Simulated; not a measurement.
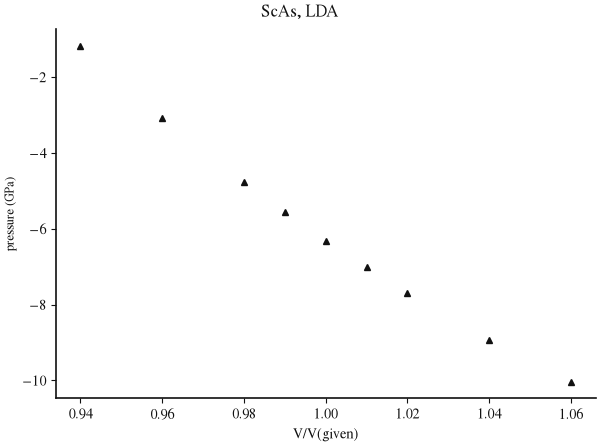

The figure shows the pressure against V/V(given) for ScAs, space group Fm-3m (No. 225).

The given structure:
```cif
data_structure
_symmetry_space_group_name_H-M 'P 1'
_symmetry_Int_Tables_number 1
_cell_length_a 3.8799
_cell_length_b 3.8799
_cell_length_c 3.8799
_cell_angle_alpha 60.000
_cell_angle_beta 60.000
_cell_angle_gamma 60.000
_cell_volume 41.30
loop_
_atom_site_label
_atom_site_type_symbol
_atom_site_fract_x
_atom_site_fract_y
_atom_site_fract_z
_atom_site_occupancy
Sc1 Sc 0.00000 0.00000 0.00000 1
As1 As 0.50000 0.50000 0.50000 1
```

Computed with an electronic-structure code: periodic Kohn-Sham DFT of a crystal at fixed atoms, scaled to the stated factor times the given cell; pressure positive in compression. Level: LDA.

- method: frozen-core PAW
- relativity: scalar
- k mesh: 10×10×10
- occupations: Fermi–Dirac
- smearing width: 0.03 eV
- wave cutoff: 420 eV
- PAW set: soft_2

V(given) is 20.65 Å³/atom.

Question: What does the pressure do across the range?

Answer: It falls from −1.180 GPa at V/V(given) 0.94 to −10.030 GPa at 1.06.

Keep in mind: PAW files made with PBE; the volumes run don't bracket the minimum of the energy, so any equilibrium value is extrapolated.

Timing: 9 timed runs behind this (inputs of 2 atoms) needed 3 to 15 s of wall time each (median 3.5 s), on one thread of Arm Neoverse V2. Launch command: `dft run input.yaml --threads 1 --pin off --max-ram 3072MiB --backend cpu --events-out ev --progress --plain --runs-dir out`. The hosts were shared with other jobs. The program was a development build.
